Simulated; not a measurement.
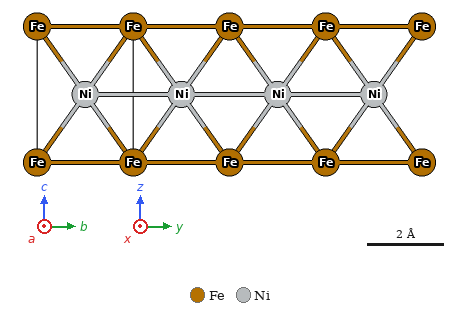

A scan of crystalline FeNi (P4/mmm): the ratio of the cell's length along z to its lengths across, counted as 1 for the reference, is changed at fixed volume (a c/a path), with the atoms kept at their fractional coordinates. x, y and z are the Cartesian axes of the input. The picture shows the reference cell. The picture is a ball-and-stick view of the cell of the calculation, repeated 2 × 4 × 1 with one cell outlined, seen along the a axis.

Computed with an electronic-structure code, DFT r2SCAN, scalar-relativistic, plane waves, PAW. Set-up: plane-wave cutoff 500 eV; k-point mesh 20 × 20 × 14; occupations gaussian; smearing width 0.15 eV; collinear spin. Energies (free energies at the smearing named) are counted from the cell as listed in its source, which wasn't relaxed.

Input file:
```yaml
crystal:
  lattice:
    - [2.533, 0.0, 0.0]
    - [0.0, 2.533, 0.0]
    - [0.0, 0.0, 3.582]
  atoms:
    - { symbol: Fe, position: [0.0, 0.0, 0.0], spin: 3.24 }
    - { symbol: Ni, position: [0.5, 0.5, 0.5], spin: 0.78 }
basis:
  ecutwfc: 500
kpoints:
  mp_grid: { grid: [20, 20, 14] }
hamiltonian:
  xc: r2scan
scf:
  occupations: { method: gaussian, width: 0.15 }
output:
  forces: true
  stress: true
  eigenvalues: true
  populations: true
  write_density: true
  write_potential: true
  elf: true
  volumetric_format: npy
magnetization:
  spin_polarized: true
```

Command:
```bash
dft run input.yaml --threads 1 --pin off --max-ram 2560MiB --backend cpu --events-out ev --progress --plain --runs-dir out
```

**Predict the energy profile (the relative ratio: 0.85, 0.92, 0.96, 1.00, 1.10, 1.20).**

| axial ratio over its reference value | E − E(ref) (meV/atom) |
| --- | --- |
| 0.85 | 54.5 |
| 0.92 | 14.9 |
| 0.96 | 2.9 |
| 1.00 | 0.0 |
| 1.10 | 36.4 |
| 1.20 | 134.6 |

Of the computed points the lowest is at the relative ratio 1.00, 0.0 meV/atom. At the ends of the scan the energy is 54.5 meV/atom (0.85) and 134.6 meV/atom (1.20). The unrelaxed reference is under a pressure of −5.4 GPa. The distortion keeps the space group P4/mmm. At the relative ratio 1.20 the cell of the drawing goes a 2.533 → 2.384 Å, b 2.533 → 2.384 Å, c 3.582 → 4.045 Å.

As a plot:

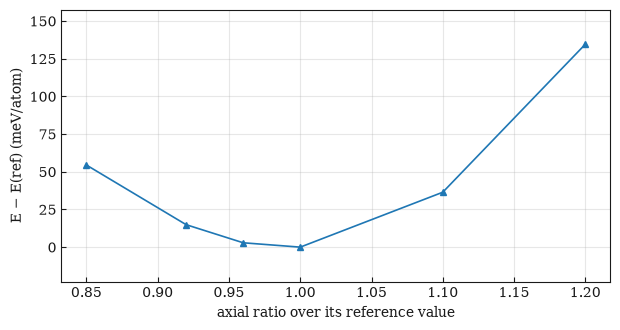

Time and hardware: 6 of the runs behind this (r2SCAN single point; inputs of 2 atoms) took 2.7 to 2.9 min of wall time each (median 2.8 min), on one thread of Arm Neoverse V1. The hosts were shared, and the program was a development build.
